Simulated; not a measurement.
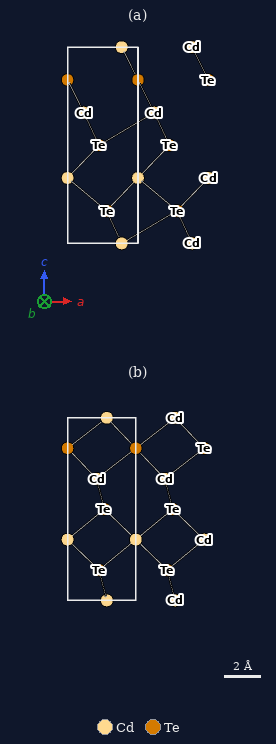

The structure of a crystal of CdTe (a generated structure, set up in P3_221) (coarse preliminary run) before (top) and after (bottom) a relaxation, at one scale.

The picture is a ball-and-stick view of the cell of the calculation, repeated 2 × 1 × 1 with one cell outlined, seen along the b axis.

Case: Hg → Cd, O → Te on all its sites, cell and atoms relaxed.

Method: DFT PBE+D3(BJ), scalar-relativistic, plane waves, PAW.

The input:
```yaml
crystal:
  lattice:
    - [4.6259514142, 0.0, 0.0]
    - [-2.3129757071, 4.0061914413, 0.0]
    - [0.0, 0.0, 11.165524716]
  atoms:
    - { symbol: Cd, position: [0.7686386684, 0.7686386684, 0.0] }
    - { symbol: Cd, position: [0.2313613316, 0.0, 0.6666666667] }
    - { symbol: Cd, position: [0.0, 0.2313613316, 0.3333333333] }
    - { symbol: Te, position: [0.4465535631, 0.4465535631, 0.5] }
    - { symbol: Te, position: [0.5534464369, 0.0, 0.1666666667] }
    - { symbol: Te, position: [0.0, 0.5534464369, 0.8333333333] }
basis:
  ecutwfc: 420
kpoints:
  mp_grid: { grid: [6, 6, 2] }
hamiltonian:
  xc: pbe
  dispersion: d3bj
scf:
  occupations: { method: gaussian, width: 0.1 }
output:
  forces: true
  stress: true
  eigenvalues: true
relax:
  adjacent_minimum: "off"
  f_tol: 0.05
  max_steps: 60
  cell: { stress_tol: 0.5 }
```

Command:
```bash
dft run input.yaml --threads 1 --pin off --max-ram 2560MiB --backend cpu --events-out ev --progress --plain --runs-dir out
```

Question: What changed between the two?

Answer: The largest moves relative to the cell, 0.87 Å, are those of Cd1, Cd2 and Cd3. Cd2 goes along +a. Largest moves by element: Cd 0.87 Å, Te 0.42 Å. Cell: a = b 4.626 → 4.484 Å (−3.1 %), c 11.166 → 10.385 Å (−7.0 %). Volume −12.6 %. Near-neighbour distances that change, for instance: Cd1–Te5 3.682 → 2.929 Å, Cd1–Te5 (another image) 2.582 → 2.806 Å, Cd1–Te5 (another image) 3.729 → 3.849 Å. New bonds form: Cd1–Te5 (3.68 → 2.93 Å), Cd1–Te6 (3.68 → 2.93 Å), Cd2–Te4 (3.68 → 2.93 Å), Cd2–Te6 (3.68 → 2.93 Å). Among the angles between lasting bonds that change: Te5–Cd1–Te6 178.3° → 151.3°, Cd1–Te5–Cd3 107.3° → 116.9°. The space group stays P3_221 (No. 154). The energy falls by 241 meV per atom in 7 accepted moves (9 points after the start). The largest force component goes from 1.4 to 0.0013 eV/Å. The pressure goes from 2.26 to 0.01 GPa. The line search rejected the trial step at point 7 of the run, counted from 0. The SCF was repeated once at an unchanged geometry on a basis and grid sized afresh for the cell, which shifted the energy by 1.0 meV per atom at most.

Cost: the PBE+D3(BJ) cell relaxation behind this (6 atoms in its input) needed 3.1 min (wall time) on one thread of Arm Neoverse V1, with a peak memory of 0.48 GiB. The host was shared, and the program was a development build.
